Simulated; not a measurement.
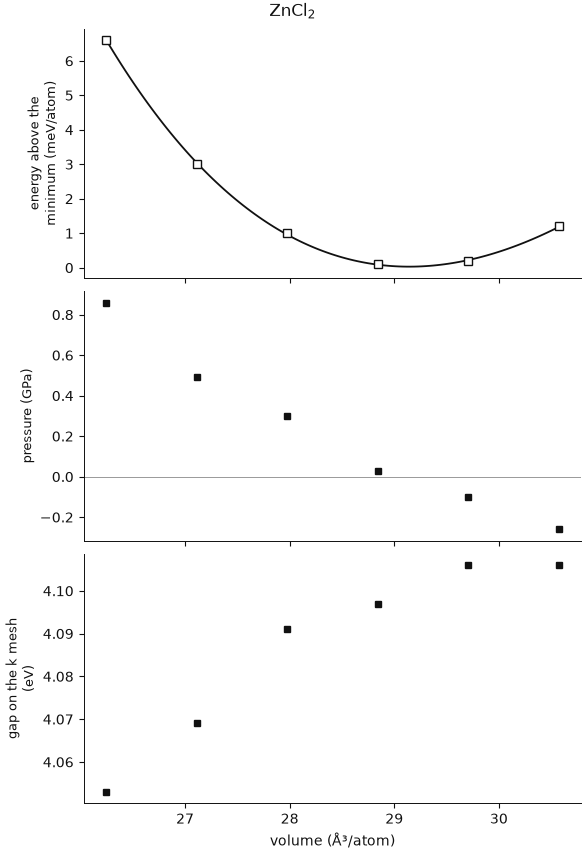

The picture above shows the energy above the minimum, pressure and gap on the k mesh against volume for ZnCl₂, space group I-42d (No. 122).

The given structure:
```yaml
crystal:
  lattice:
    - [-2.92637, 2.92637, 5.05188]
    - [2.92637, -2.92637, 5.05188]
    - [2.92637, 2.92637, -5.05188]
  atoms:
    - { symbol: Zn, position: [0.00000, 0.00000, 0.00000] }
    - { symbol: Zn, position: [0.75000, 0.25000, 0.50000] }
    - { symbol: Cl, position: [0.37500, 0.33797, 0.46297] }
    - { symbol: Cl, position: [0.66203, 0.12500, 0.03703] }
    - { symbol: Cl, position: [0.87500, 0.91203, 0.53703] }
    - { symbol: Cl, position: [0.08797, 0.62500, 0.96297] }
```

Method: third-order Birch-Murnaghan fit to density functional energies at scaled volumes of the given relaxed cell, shape and atoms relaxed at each volume (as far as symmetry leaves them free); energies count from the fitted minimum; plane waves with PAW datasets, Γ-centred k mesh. Level: PBE, no spin polarisation.

| setting | value |
| --- | --- |
| wave cutoff | 420 eV |
| k mesh | 6×6×6 |
| occupations | Gaussian |
| smearing width | 0.02 eV |

Give the values behind the plot as a table.

```tsv
volume (Å³/atom)	energy above the minimum (meV/atom)	pressure (GPa)	gap on the k mesh (eV)
26.246	6.6	0.86	4.053
27.111	3.0	0.49	4.069
27.976	1.0	0.30	4.091
28.842	0.1	0.03	4.097
29.707	0.2	-0.10	4.106
30.572	1.2	-0.26	4.106
```

Wall-clock times with 6 atoms in the input, where recorded: PBE cell relaxation, 6.3 s on 4 threads of Intel Xeon Platinum 8259CL (Skylake/Cascade Lake); PBE fixed-volume relaxation (5 runs), 64 s to 2.4 min each on one thread (processor not recorded). This isn't a like-for-like benchmark. Some hosts were shared with other jobs. The program was a development build.
